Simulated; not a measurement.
# PbSe: what the fields show

Input file:

```
crystal:
  lattice:
    - [0.0, 2.9927185011, 3.242610496]
    - [2.9927185011, 0.0, 3.242610496]
    - [2.9927185011, 2.9927185011, 0.0]
  atoms:
    - { symbol: Pb, position: [0.0, 0.0, 0.0] }
    - { symbol: Se, position: [0.5, 0.5, 0.5] }
basis:
  ecutwfc: 420
kpoints:
  mp_grid: { grid: [12, 12, 12] }
hamiltonian:
  xc: lda
  dispersion: d3bj
scf:
  occupations: { method: gaussian, width: 0.03 }
output:
  forces: true
  stress: true
  eigenvalues: true
  write_density: true
  write_potential: true
  elf: true
  volumetric_format: npy
```

Command:

```sh
dft run input.yaml --threads 1 --pin off --max-ram 2048MiB --backend cpu --events-out ev --progress --plain --runs-dir out
```

Below, planes, directions and counts refer to the conventional cell (a = 4.23 Å, b = 4.23 Å, c = 6.49 Å, α = 90.00°, β = 90.00°, γ = 90.00°).

Space group I4/mmm; computed pressure about −4 GPa in this cell.

All numbers below come from an electronic-structure code, DFT LDA+D3(BJ), scalar-relativistic, plane waves, PAW.

Core electrons are frozen (PAW), and the valence fields are smoothed inside the atomic spheres.

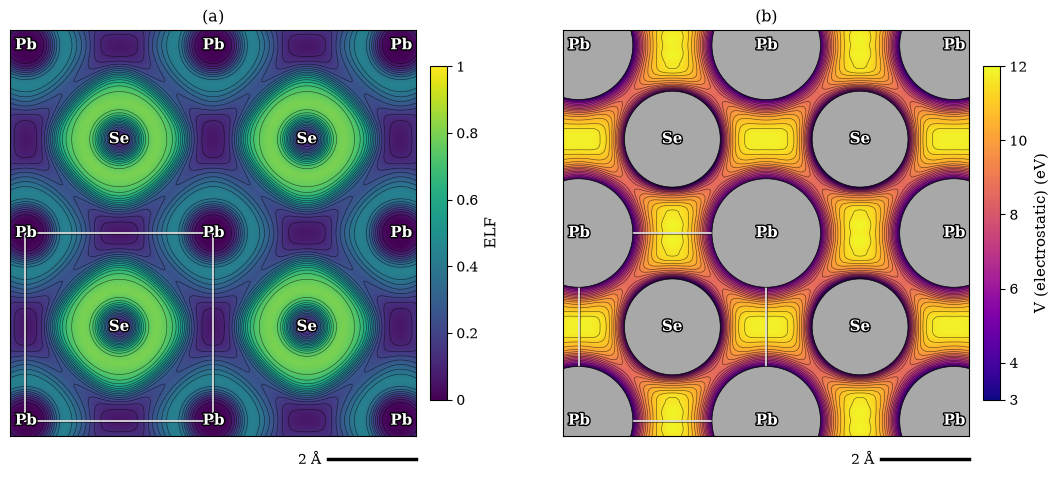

Figure 1. (a) electron localisation function; (b) electrostatic potential (local pseudopotential plus Hartree) felt by an electron on the (001) plane of the conventional cell. Grey discs cover the atomic cores in the potential map.

Read the bonding off the picture.

Atoms in the plane: Pb and Se. Pb–Se (2.99 Å): the ELF is about 0.30 at the midpoint. Outside the cores the potential energy rises away from the atoms and is highest about 1.9 Å from the nearest atoms; its zero is arbitrary.

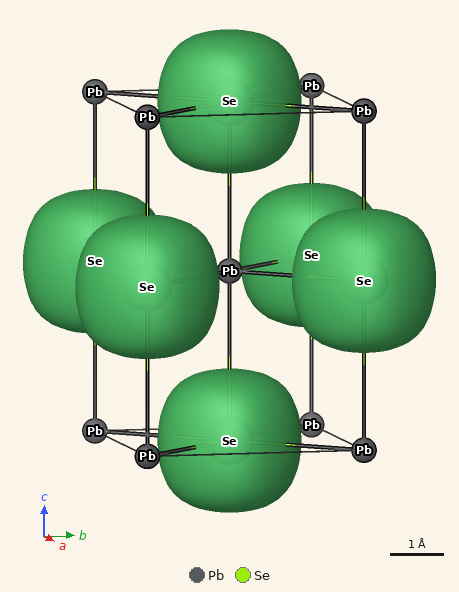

Figure 2. Isosurface of the electron localisation function at 0.55 (green), seen slightly off an axis. Only the valence region is drawn (cores and ρ < 0.01 e/Å³ removed). Sticks mark near contacts.

Describe the localisation domains.

The surface consists of two regions wrapped around Se (the valence shell of each), counted in one cell of 4 atoms. Any copies at cell faces, edges or corners count once. Profiles from the grid: Pb–Se (3.24 Å): the ELF is about 0.25 at the midpoint.

Cost: the LDA+D3(BJ) single point behind this (2 atoms in its input) took 4.5 s (wall time) on one thread of AMD EPYC 9R45 (Zen 5), with a peak memory of 0.48 GiB. The host was shared, so the time is rough. The program was a development build.
